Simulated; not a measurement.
System: Ge₂Mo.

Input

```
crystal:
  lattice:
    - [-1.6600964644, 1.6600964644, 4.0931896642]
    - [1.6600964644, -1.6600964644, 4.0931896642]
    - [1.6600964644, 1.6600964644, -4.0931896642]
  atoms:
    - { symbol: Mo, position: [0.016343, -0.00538, 0.007671] }
    - { symbol: Ge, position: [0.331691, 0.326002, -0.017636] }
    - { symbol: Ge, position: [0.663636, 0.665488, 0.009985] }
hamiltonian:
  xc: pbesol
  pseudopotentials: { kind: paw }
kpoints:
  mp_grid: { grid: [11, 11, 11] }
scf:
  occupations: { method: fermi_dirac, width: 0.05 }
output:
  forces: true
  stress: true
  eigenvalues: true
  write_density: true
  write_potential: true
  elf: true
  volumetric_format: npy
```

Launched as:

```sh
dft run input.yaml --threads 2 --pin off --max-ram 5632MiB --backend cpu --events-out ev --progress --plain --runs-dir out
```

Below, planes, directions and counts refer to the conventional cell (a = 3.32 Å, b = 3.32 Å, c = 4.72 Å, α = 110.60°, β = 110.60°, γ = 90.00°).

Space group P1; a structure from a database of computed crystals, not necessarily the ambient phase; changed on purpose from its base cell (atoms moved at random by about 0.05 A); not relaxed (largest force 0.4 eV/Å).

The calculation used an electronic-structure code, Kohn-Sham DFT of a periodic cell, PBEsol, built-in PAW.

Q: What will maps of the valence pseudo-density and electron localisation function show?

A: Ge–Mo (2.63 Å): ρ is about 0.39 e/Å³ halfway; the ELF is about 0.40 at the midpoint.
Ge–Mo (2.69 Å): ρ is about 0.36 e/Å³ halfway; the ELF is about 0.40 at the midpoint.
Ge–Mo (2.74 Å): ρ is about 0.33 e/Å³ halfway; the ELF is about 0.40 at the midpoint.

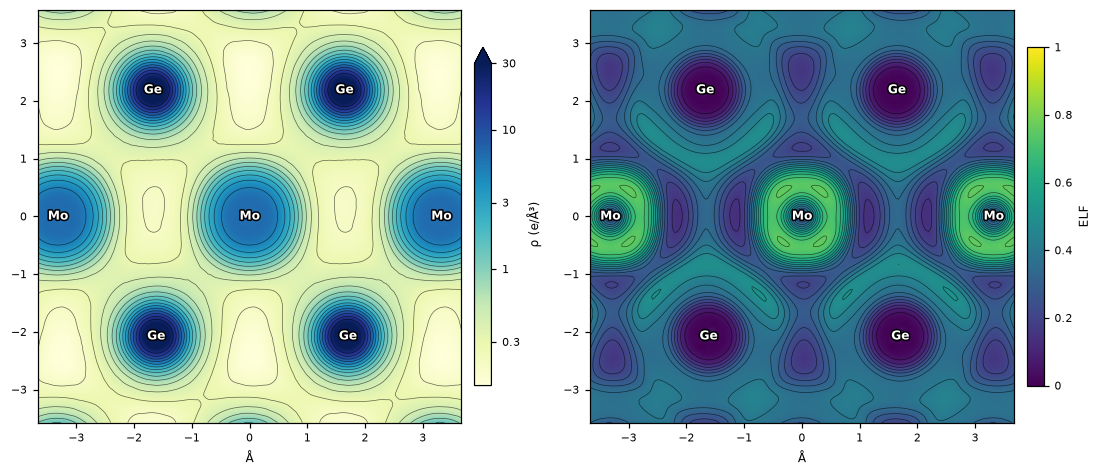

Computed valence pseudo-density and electron localisation function on the (101) plane of the conventional cell, in this order. 

In a PAW calculation such maps are meaningful between the atoms, not at the nuclei.
